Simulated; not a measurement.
Ta24BN23 (charge −1): single-point calculation (part 2 of 2)

Continued. System: Ta24BN23 (defect cell, 48 atoms in the cell, total charge −1). Method: DFT PBE, scalar-relativistic, plane waves, PAW, spin-polarised; cutoff 420 eV, 2×2×2 k-mesh, Gaussian smearing of 0.05 eV, collinear spins. The structure derives from an entry of the Crystallography Open Database.

Output, continued
```
  k-point 1 ↑: bands = ["-45.9988", "-45.9716", "-45.9259", "-45.9169", "-45.8991", "-45.8977", "-45.8786", "-45.8530", "-45.8256", "-45.8210", ... 55 levels left out ..., "-12.4647", "-12.4193", "-12.4078", "-12.3709", "-12.3666", "-12.3103", "-12.2916", "-12.2860", "-12.2605", "-12.2452", "-12.2382", "-12.2091", "-12.1733", "-12.1667", "-12.1510", "-12.1304", "-12.1176", "-12.0997", "-12.0831", "-12.0825", "-12.0619", "-12.0248", "-11.9879", "-11.9291", "-11.8883", "-11.4593", "-11.3961", "-11.3260", "-11.2871",
      "-11.2144", "-11.1930", "4.4140", "4.5604", "5.6335", "5.6903", "5.7759", "5.8103", "5.8384", "5.8792", "6.0203", "6.0298", "6.0348", "6.0509", "6.0608", "6.1498", "6.2388", "6.2522", "6.2600", "6.3726", "6.4473", "6.7053", "6.7467", "6.9183", "6.9739", "13.2263", "13.3364", "13.4145", "13.4392", "13.5590", "13.7465", "13.7596", "13.9103", "13.9917", "14.1301", "14.1447", "14.1802", "14.2205", "14.4097", "14.4303",
      "14.4778", "14.5503", "14.6369", "14.6713", "14.7053", "14.8472", "14.8881", "15.0283", "15.0894", "15.1926", "15.2094", "15.3334", "15.5373", "15.6249", "15.7144", "15.7768", "15.8028", "15.8264", "15.8580", "16.1264", "16.1939", "16.2351", "16.2928", "16.4079", "16.5222", "16.5812", "16.6690", "16.7206", "16.8015", "16.8168", "16.8491", "16.8798", "16.8998", "16.9520", "17.0751", "17.0777", "17.1238", "17.1770", "17.2870", "17.3551",
      "17.3930", "17.4376", "17.5756", "17.6399", "17.7032", "17.7772", "17.7869", "17.9529", "18.0535", "18.0962", "18.1275", "18.1481", "18.1754", "18.4121", "18.4781", "18.7051", "18.8808", "19.2111", "19.4665", "19.6376", "19.9815", "19.9958", "20.1297", "20.2816", "20.4605", "20.5359", "20.9695", "21.0362", "21.0608", "21.0986", "21.1044", "21.1122", "21.1479", "21.1812", "21.1868", "21.2707", "21.3731", "21.6241", "21.6790", "21.6956",
      "22.5311", "22.5482", "22.7332", "22.8072", "22.8593", "22.8758", "22.9497", "22.9993", "23.3162", "23.3972", "23.4562", "23.5158", "23.5328", "23.6484", "23.9758", "24.0055", "24.1371", "24.2571", "24.2790", "24.4934", "24.6881", "24.7776", "24.8202", "24.8704", "25.1655", "25.2085", "25.3062", "25.3223", "25.3930", "25.4393", "25.4699", "25.4970", "25.9064", "25.9416", "25.9627", "26.0204", "26.0557", "26.0687", "26.0933", "26.0947",
      "26.1821", "26.2204", "26.2698", "26.2764", "26.4183", "26.4563", "26.9755", "26.9945", "27.0508", "27.0740", "27.0894"]
  k-point 2 ↑: bands = ["-45.9568", "-45.9552", "-45.9315", "-45.9244", "-45.9100", "-45.8944", "-45.8934", "-45.8905", "-45.8872", "-45.8196", ... 55 levels left out ..., "-12.3703", "-12.3528", "-12.3173", "-12.2763", "-12.2694", "-12.2427", "-12.2283", "-12.2129", "-12.1913", "-12.1747", "-12.1615", "-12.1548", "-12.1377", "-12.1276", "-12.0925", "-12.0758", "-12.0492", "-12.0259", "-11.9790", "-11.8385", "-11.8367", "-11.7749", "-11.7698", "-11.7250", "-11.7086", "-11.6973", "-11.6829", "-11.6641", "-11.5689",
      "-11.5360", "-11.5259", "4.7828", "4.8706", "5.3894", "5.4585", "5.6512", "5.6789", "5.6995", "5.7156", "5.7421", "5.8848", "6.0436", "6.1413", "6.2417", "6.2633", "6.3620", "6.4168", "6.4226", "6.5093", "6.5510", "6.6332", "6.7002", "6.7113", "6.7489", "13.1874", "13.5548", "13.5706", "13.6067", "13.6640", "13.7166", "13.8023", "13.8317", "13.8688", "14.0384", "14.1019", "14.2843", "14.3547", "14.6305", "14.6413",
      "14.6916", "14.7324", "14.8251", "14.9051", "15.0277", "15.0756", "15.0997", "15.2607", "15.2929", "15.3263", "15.3596", "15.4237", "15.5045", "15.5410", "15.6869", "15.7529", "15.7967", "15.8233", "15.8995", "15.9941", "16.2027", "16.2260", "16.2692", "16.3004", "16.3470", "16.3631", "16.4365", "16.4704", "16.5726", "16.6627", "16.7188", "16.7298", "16.7908", "16.9340", "17.0143", "17.0560", "17.1084", "17.1465", "17.1985", "17.2714",
      "17.3126", "17.3894", "17.4067", "17.4731", "17.5321", "17.6360", "17.7028", "17.8048", "17.8685", "17.8847", "17.9442", "17.9840", "18.1821", "18.3125", "18.4845", "18.9771", "19.1154", "19.2731", "19.5793", "19.6601", "19.6837", "19.7780", "19.7949", "19.9614", "20.0885", "20.1835", "20.3008", "20.4872", "20.6581", "20.7232", "21.3403", "21.3741", "21.4614", "21.5349", "21.5546", "21.6073", "21.7347", "21.7976", "22.0086", "22.0578",
      "22.0797", "22.2206", "22.4356", "22.6020", "22.7827", "22.8127", "23.0527", "23.1418", "23.3958", "23.4512", "23.4737", "23.5376", "23.8324", "23.8975", "23.9087", "24.0481", "24.1886", "24.2307", "24.4910", "24.5256", "24.5779", "24.6160", "24.8756", "24.9543", "25.1385", "25.1984", "25.4860", "25.5082", "25.5206", "25.6016", "25.7043", "25.7524", "25.9182", "25.9379", "26.0506", "26.0915", "26.1195", "26.1979", "26.2122", "26.2584",
      "26.3207", "26.3829", "26.4517", "26.5000", "26.5103", "26.6195", "26.8580", "26.8615", "26.9597", "26.9909", "27.1868"]
  k-point 7 ↓: bands = ["-45.9728", "-45.9561", "-45.9457", "-45.9307", "-45.9085", "-45.9053", "-45.8902", "-45.8526", "-45.8304", "-45.8169", ... 55 levels left out ..., "-12.4555", "-12.4387", "-12.4321", "-12.3913", "-12.3889", "-12.3769", "-12.3543", "-12.3270", "-12.3094", "-12.2539", "-12.2295", "-12.1672", "-12.1283", "-12.1251", "-12.1218", "-12.1020", "-12.0935", "-12.0929", "-12.0756", "-12.0695", "-12.0108", "-12.0090", "-11.9654", "-11.9514", "-11.9114", "-11.3976", "-11.3768", "-11.3752", "-11.2536",
      "-11.2418", "-11.2220", "5.1952", "5.2400", "5.4178", "5.4293", "5.4489", "5.4806", "5.5194", "5.6635", "5.9868", "5.9931", "6.0013", "6.0845", "6.1973", "6.2048", "6.2696", "6.2879", "6.2991", "6.3023", "6.3341", "6.3390", "6.3657", "7.1417", "7.2383", "12.6502", "12.6932", "13.3531", "14.0231", "14.0393", "14.1103", "14.1364", "14.1716", "14.1938", "14.4200", "14.4739", "14.5791", "14.6417", "14.7426", "14.7772",
      "14.7836", "14.7847", "14.7896", "14.8070", "14.8649", "14.9262", "14.9640", "15.1481", "15.3656", "15.4283", "15.6083", "15.7893", "15.8155", "15.8872", "15.9298", "15.9618", "16.0380", "16.0653", "16.0841", "16.1343", "16.1451", "16.1650", "16.1703", "16.2022", "16.2097", "16.2717", "16.2733", "16.3873", "16.4434", "16.5977", "16.6302", "16.7114", "16.7736", "16.7902", "16.8151", "16.8726", "16.9414", "16.9436", "17.0451", "17.0592",
      "17.1947", "17.2301", "17.2716", "17.3067", "17.3108", "17.4486", "17.4521", "17.4880", "17.7320", "17.7955", "17.8500", "17.9158", "18.0497", "18.1047", "18.1379", "18.5205", "18.7173", "18.7925", "18.8134", "18.8527", "18.8763", "19.4030", "19.4936", "19.4970", "20.6292", "20.6493", "20.6624", "20.6796", "21.0514", "21.0987", "21.2171", "21.2630", "21.3152", "21.4346", "22.1356", "22.1500", "22.3161", "22.3847", "22.5753", "22.5771",
      "22.5975", "22.7029", "22.7797", "22.8444", "22.8593", "22.8990", "23.3846", "23.4085", "23.5056", "23.6103", "24.0120", "24.0472", "24.0766", "24.0811", "24.1916", "24.2460", "24.2640", "24.2787", "24.3137", "24.3606", "24.3891", "24.4525", "24.5579", "24.6519", "25.2677", "25.2717", "25.4091", "25.4194", "25.4997", "25.5790", "25.5905", "25.6350", "25.6594", "25.7289", "26.2935", "26.3284", "26.3757", "26.3836", "26.4960", "26.5486",
      "26.5906", "26.6096", "26.6098", "26.6155", "26.6585", "26.6668", "26.7492", "26.7708", "27.0365", "27.0584", "27.0712"]
--- Löwdin populations: 48 sites ---
  site symbol       q [e]    m [muB]
     0     Ta     12.2625     0.0000
     1     Ta     12.2827    -0.0000
     2     Ta     12.2405     0.0000
     3     Ta     12.2634     0.0000
     4     Ta     12.2824    -0.0000
     5     Ta     12.2623     0.0000
     6     Ta     12.2949    -0.0000
     7     Ta     12.2940    -0.0000
     8     Ta     12.3081    -0.0000
     9     Ta     12.3080    -0.0000
    10     Ta     12.2951    -0.0000
    11     Ta     12.2944    -0.0000
    12     Ta     12.3153     0.0000
    13     Ta     12.2911    -0.0000
    14     Ta     12.3074     0.0000
    15     Ta     12.2983    -0.0000
    16     Ta     12.2913    -0.0000
    17     Ta     12.3156     0.0000
    18     Ta     12.2745    -0.0000
    19     Ta     12.2631    -0.0000
    20     Ta     12.2738     0.0000
    21     Ta     12.2738     0.0000
    22     Ta     12.2743     0.0000
    23     Ta     12.2631     0.0000
    24      B      3.8842     0.0000
    25      N      5.6755    -0.0000
    26      N      5.6806    -0.0000
    27      N      5.6794    -0.0000
    28      N      5.6820     0.0000
    29      N      5.6819    -0.0000
    30      N      5.6778    -0.0000
    31      N      5.6779    -0.0000
    32      N      5.6820     0.0000
    33      N      5.6820    -0.0000
    34      N      5.6793    -0.0000
    35      N      5.6805    -0.0000
    36      N      5.6794    -0.0000
    37      N      5.6840    -0.0000
    38      N      5.6684    -0.0000
    39      N      5.6885    -0.0000
    40      N      5.6830     0.0000
    41      N      5.6836    -0.0000
    42      N      5.6808    -0.0000
    43      N      5.6807    -0.0000
    44      N      5.6828    -0.0000
    45      N      5.6834    -0.0000
    46      N      5.6884    -0.0000
    47      N      5.6684    -0.0000
  spilling = 0.003796 (of n_electrons = 431.000000)
--- Bader charges: 48 sites ---
  site symbol  charge [e]  shift [e]    m [muB]
     0     Ta      1.5941     0.0014     0.0000
     1     Ta      1.6339     0.0007     0.0000
     2     Ta      1.6288     0.0014     0.0000
     3     Ta      1.6538     0.0007     0.0000
     4     Ta      1.6345     0.0007     0.0000
     5     Ta      1.5946     0.0014     0.0000
     6     Ta      1.6108     0.0007     0.0000
     7     Ta      1.6111     0.0007     0.0000
     8     Ta      1.5942     0.0006     0.0000
     9     Ta      1.5943     0.0006     0.0000
    10     Ta      1.6103     0.0007     0.0000
    11     Ta      1.6105     0.0007     0.0000
    12     Ta      1.5240     0.0015     0.0000
    13     Ta      1.6115     0.0005     0.0000
    14     Ta      1.5319     0.0013     0.0000
    15     Ta      1.5958     0.0004     0.0000
    16     Ta      1.6110     0.0005     0.0000
    17     Ta      1.5237     0.0014     0.0000
    18     Ta      1.6404     0.0007     0.0000
    19     Ta      1.6617     0.0009     0.0000
    20     Ta      1.6555     0.0010     0.0000
    21     Ta      1.6554     0.0010     0.0000
    22     Ta      1.6409     0.0008     0.0000
    23     Ta      1.6619     0.0009     0.0000
    24      B     -1.4190     0.0104     0.0000
    25      N     -1.6627     0.0008     0.0000
    26      N     -1.6681     0.0007     0.0000
    27      N     -1.6673     0.0007     0.0000
    28      N     -1.6613     0.0007     0.0000
    29      N     -1.6660     0.0007     0.0000
    30      N     -1.6618     0.0007     0.0000
    31      N     -1.6619     0.0007     0.0000
    32      N     -1.6612     0.0007     0.0000
    33      N     -1.6660     0.0007     0.0000
    34      N     -1.6673     0.0007     0.0000
    35      N     -1.6680     0.0007     0.0000
    36      N     -1.6679     0.0009     0.0000
    37      N     -1.6534     0.0003     0.0000
    38      N     -1.6572     0.0007     0.0000
    39      N     -1.6759     0.0005     0.0000
    40      N     -1.6662     0.0007     0.0000
    41      N     -1.6553     0.0005     0.0000
    42      N     -1.6617     0.0007     0.0000
    43      N     -1.6617     0.0007     0.0000
    44      N     -1.6663     0.0007     0.0000
    45      N     -1.6555     0.0005     0.0000
    46      N     -1.6759     0.0005     0.0000
    47      N     -1.6572     0.0007     0.0000
  estimated error of the sums over rays = 1.0e-3 e
```

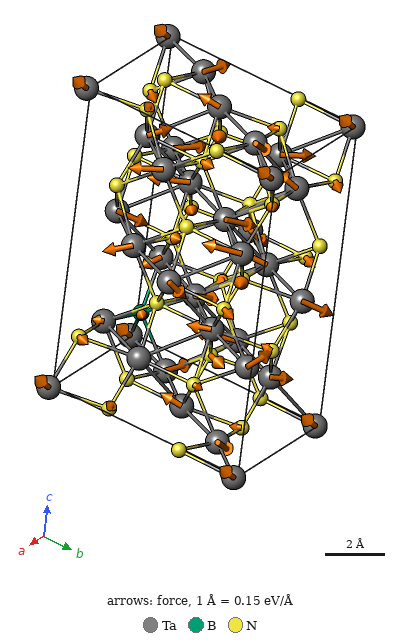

Figure 1. Forces on the atoms as orange arrows (ball-and-stick view of the cell of the calculation, seen slightly off an axis). The largest act on Ta16 (0.25 eV/Å); Ta9 (0.23 eV/Å); Ta10 (0.23 eV/Å); Ta22 (0.22 eV/Å), among others. Atoms are counted from 1 in the order of the input and aren't labelled in the picture. The geometry is not a stationary point of this energy.

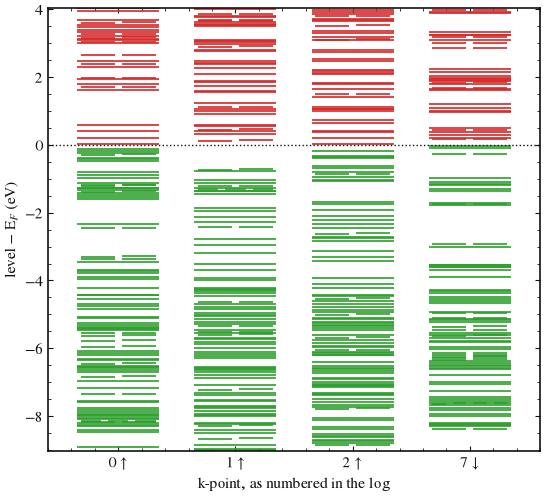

Figure 2. Kohn–Sham levels near the Fermi level (dotted) at the few k-points that the log prints; levels within 0.02 eV of each other stand side by side. The system is metallic on the full mesh.

This output came from the following input.

Input file
```yaml
crystal:
  lattice:
    - [-4.572, 2.639645, 4.918]
    - [4.572, -2.639645, 4.918]
    - [4.572, 7.918936, -4.918]
  atoms:
    - { symbol: Ta, position: [0.0153222345, -0.015383041, -0.0054814058], spin: 0.2 }
    - { symbol: Ta, position: [0.5209971981, 0.4852207313, -0.0021659746] }
    - { symbol: Ta, position: [0.3161443766, 0.8401409396, 0.1661594719], spin: 0.2 }
    - { symbol: Ta, position: [0.8112015442, 0.3473540457, 0.1661943127] }
    - { symbol: Ta, position: [0.6893154368, 0.6535656065, 0.3345289335] }
    - { symbol: Ta, position: [0.187007429, 0.1562877142, 0.3379003422], spin: 0.2 }
    - { symbol: Ta, position: [-0.0219674671, 0.5160532095, 0.5008777796] }
    - { symbol: Ta, position: [0.4785208236, 0.0150570236, 0.5009513295] }
    - { symbol: Ta, position: [0.3551082898, 0.320059737, 0.6673456983] }
    - { symbol: Ta, position: [0.8540972454, 0.81903501, 0.6652986305] }
    - { symbol: Ta, position: [0.6433804111, 0.1813823599, 0.8315282363] }
    - { symbol: Ta, position: [0.1437617594, 0.6802901165, 0.8313949731] }
    - { symbol: Ta, position: [0.2361675142, 0.271834703, 0.0019235796], spin: 0.2 }
    - { symbol: Ta, position: [0.737502974, 0.7725616847, 0.0013506467] }
    - { symbol: Ta, position: [0.5954331827, 0.0616486924, 0.1662843166], spin: 0.2 }
    - { symbol: Ta, position: [0.0963001267, 0.5619599325, 0.1662481906] }
    - { symbol: Ta, position: [0.9022793836, 0.9373722962, 0.3309898716] }
    - { symbol: Ta, position: [0.4003971415, 0.4360450634, 0.3304044056], spin: 0.2 }
    - { symbol: Ta, position: [0.2638626653, 0.7289748399, 0.4995005719] }
    - { symbol: Ta, position: [0.7621887337, 0.2283131181, 0.4984862105] }
    - { symbol: Ta, position: [0.5685217126, 0.6050620542, 0.6656950402] }
    - { symbol: Ta, position: [0.0689460877, 0.1054474558, 0.6664958731] }
    - { symbol: Ta, position: [0.9306664427, 0.3957418497, 0.8330728475] }
    - { symbol: Ta, position: [0.4300191076, 0.8961008085, 0.8340961893] }
    - { symbol: B, position: [0.3018913261, 0.1343617022, 0.166174298], spin: 0.2 }
    - { symbol: "N", position: [0.807061481, 0.6423208311, 0.1661857446] }
    - { symbol: "N", position: [0.607499142, 0.9414622763, 0.3346051897] }
    - { symbol: "N", position: [0.1058212956, 0.444646729, 0.3341666866] }
    - { symbol: "N", position: [0.9747834317, 0.8112306169, 0.4990439363] }
    - { symbol: "N", position: [0.4740205985, 0.3104047935, 0.5002764181] }
    - { symbol: "N", position: [0.2743364101, 0.6097604844, 0.6663451252] }
    - { symbol: "N", position: [0.7742071358, 0.1096574156, 0.6661547115] }
    - { symbol: "N", position: [0.6420296152, 0.478385902, 0.8333250493] }
    - { symbol: "N", position: [0.1400654218, 0.9763498919, 0.8321301631] }
    - { symbol: "N", position: [0.937903447, 0.2766749428, -0.001716438] }
    - { symbol: "N", position: [0.439174202, 0.7730434695, -0.0021412428] }
    - { symbol: "N", position: [0.3965227657, 0.5509842174, 0.166167811] }
    - { symbol: "N", position: [0.895507775, 0.0600762367, 0.1661722614] }
    - { symbol: "N", position: [0.6923918396, 0.3574405976, 0.3328727339] }
    - { symbol: "N", position: [0.1916059472, 0.8580165577, 0.3319151285] }
    - { symbol: "N", position: [0.05648347, 0.2274378482, 0.5032055886] }
    - { symbol: "N", position: [0.5598677401, 0.726638149, 0.5010922912] }
    - { symbol: "N", position: [0.357872644, 0.0225357526, 0.6662999268] }
    - { symbol: "N", position: [0.8577542464, 0.522464445, 0.6661154937] }
    - { symbol: "N", position: [0.7194248297, 0.890358365, 0.8291524063] }
    - { symbol: "N", position: [0.2248899548, 0.3917004481, 0.8312664473] }
    - { symbol: "N", position: [0.0259016254, 0.6922971252, 0.0004904644] }
    - { symbol: "N", position: [0.5257759671, 0.1908029582, -0.0003903835] }
magnetization:
  spin_polarized: true
total_charge: -1
basis:
  ecutwfc: 420
  fft_grid_basis: typed
kpoints:
  mp_grid: { grid: [2, 2, 2] }
hamiltonian:
  xc: pbe
  pseudopotentials: { kind: paw }
scf:
  occupations: { method: gaussian, width: 0.05 }
output:
  forces: true
  stress: false
  eigenvalues: true
  bader: true
  write_density: true
  volumetric_format: npy
  populations: true
```

Launch command:
```bash
dft run input.yaml --threads 8 --pin off --max-ram 16384MiB --backend cpu --events-out ev --progress --plain --runs-dir out
```

Results in brief

```csv
quantity,value
outcome,converged
electrons treated,431
free energy,−247354.2086 eV
Fermi energy,22.409 eV
gap on the k-point mesh,none (metallic)
net moment of the cell,0.00 μB
integrated absolute moment,0.00 μB
largest force (length of the vector),0.253 eV/Å
hardware,"8 threads of Arm Neoverse V2, 24 GiB of memory available, shared host"
wall time,2.1 min (CPU time 17 min)
peak memory,4.9 GiB
```

Notes

The program warns: starting moments were lost or changed. The cell is charged and computed with a neutralising background, so its energy and pressure depend on the cell and aren't those of a real crystal. Spin–orbit coupling is left out, which matters for Ta.
